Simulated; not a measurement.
A periodic structure is given below.

```
In Ga N
1.0
     3.26690    0.00000    0.00000
    -1.63345    2.82922    0.00000
     0.00000    0.00000   10.71875
In Ga N
1 3 4
Direct
  0.00000 0.00000 0.99818
  0.66667 0.33333 0.25949
  0.66667 0.33333 0.73771
  0.00000 0.00000 0.49846
  0.66667 0.33333 0.08010
  0.66667 0.33333 0.55597
  0.00000 0.00000 0.31678
  0.00000 0.00000 0.79511
```

Characterise the structure given above.

The formula is InGa3N4. It belongs to space group P3m1 (No. 156) and has a primitive hexagonal lattice. One cell contains 1 In, 3 Ga, 4 N, 8 atoms in all. The polyhedra are GaN4 tetrahedra and InN4 tetrahedra; they share corners. Each In atom has four N in a distorted tetrahedral arrangement at 2.08 to 2.18 Å around it. Each Ga has four N in a tetrahedral arrangement at 1.92 to 1.98 Å. The numbers of neighbours within bonding distance are N 4. The bonds build a three-dimensional framework.

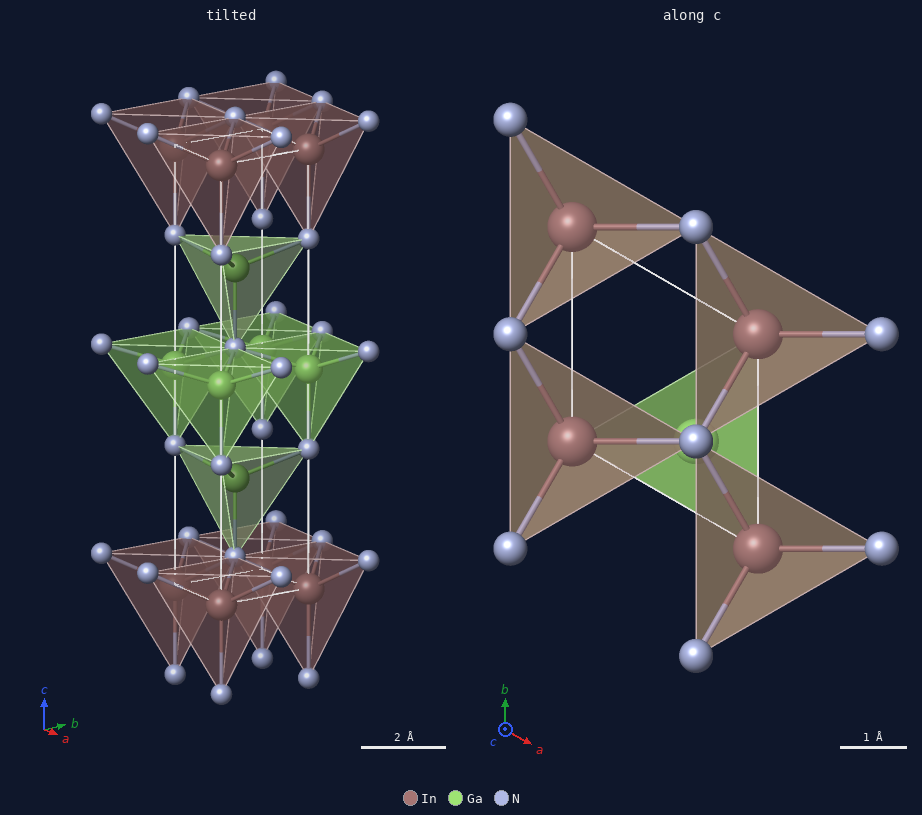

Structure drawing (polyhedral), viewed slightly off an axis and along the c axis. Atoms at the boundary of the conventional unit cell (the box) are drawn once for each face, edge or corner they touch. A few atoms beyond the faces are included.

Its origin is a structure listed in the Materials Project. Earlier steps of the study, as a rule a relaxation of our own, may have changed the cell and positions, so they can lie some per cent off the listed ones. An electronic-structure calculation with the program was run on it.

Time and hardware: a run of the r2SCAN single point behind this (8 atoms in its input) took 54 s of wall time on 2 threads of Intel Xeon at 2.5 GHz (Skylake/Cascade Lake), with a peak memory of 0.7 GiB. The command was `dft run input.yaml --threads 2 --pin off --max-ram 5120MiB --backend cpu --events-out ev --progress --plain --runs-dir out`. The host was shared, and the program was a development build.
